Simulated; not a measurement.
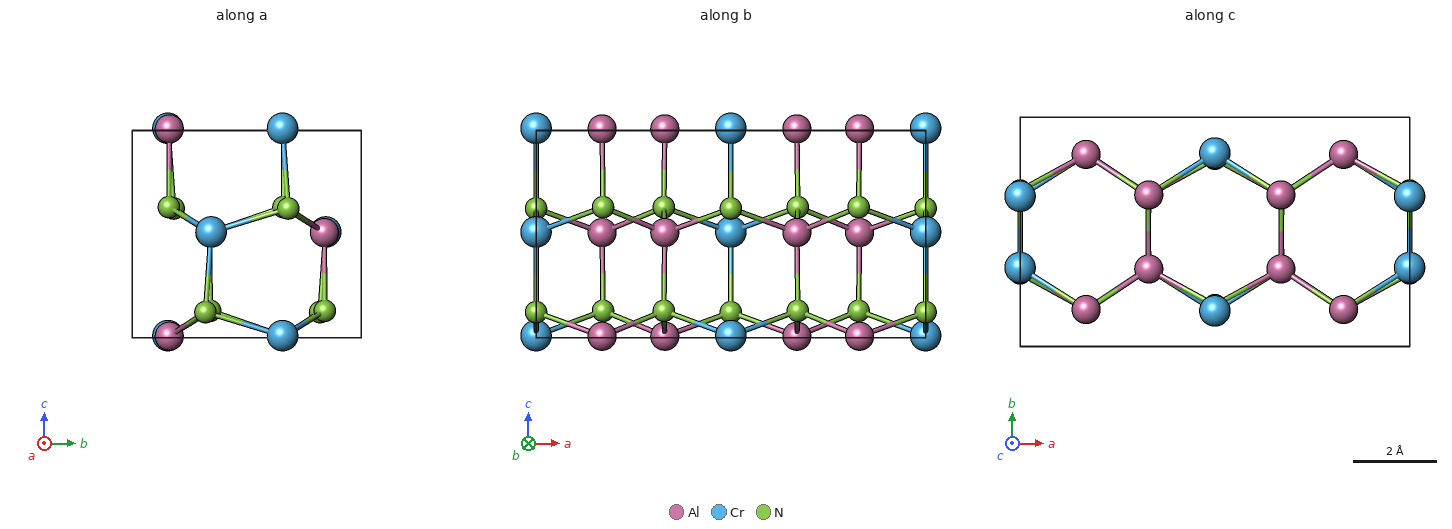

The image is a ball-and-stick drawing of a crystal, viewed along the a axis, along the b axis and along the c axis. Lines trace the edges of the conventional unit cell.

Question: Read off the composition.

Answer: Al$_{2}$CrN$_{3}$. The cell holds 8 Al, 4 Cr, 12 N, counting shared atoms by their share.

Question: State the lattice type.

Answer: Base-centred orthorhombic.

Question: What surrounds each Al atom?

Answer: Each Al has four N in a tetrahedral arrangement at about 1.9 Å. Not all metal-metal contacts are counted.

Question: Describe the connectivity.

Answer: The bonds build a three-dimensional framework.

The cell started as a structure listed in the Materials Project. Earlier steps of the study, as a rule a relaxation of our own, may have changed the cell and positions, so they can lie some per cent off the listed ones. An electronic-structure calculation with the program was run on it.

The PBE single point behind this (12 atoms in its input) took 1.7 min of wall time on one thread of Intel Xeon at 2.5 GHz (Skylake/Cascade Lake), with a peak memory of 0.53 GiB. The host was shared, and the program was a development build.
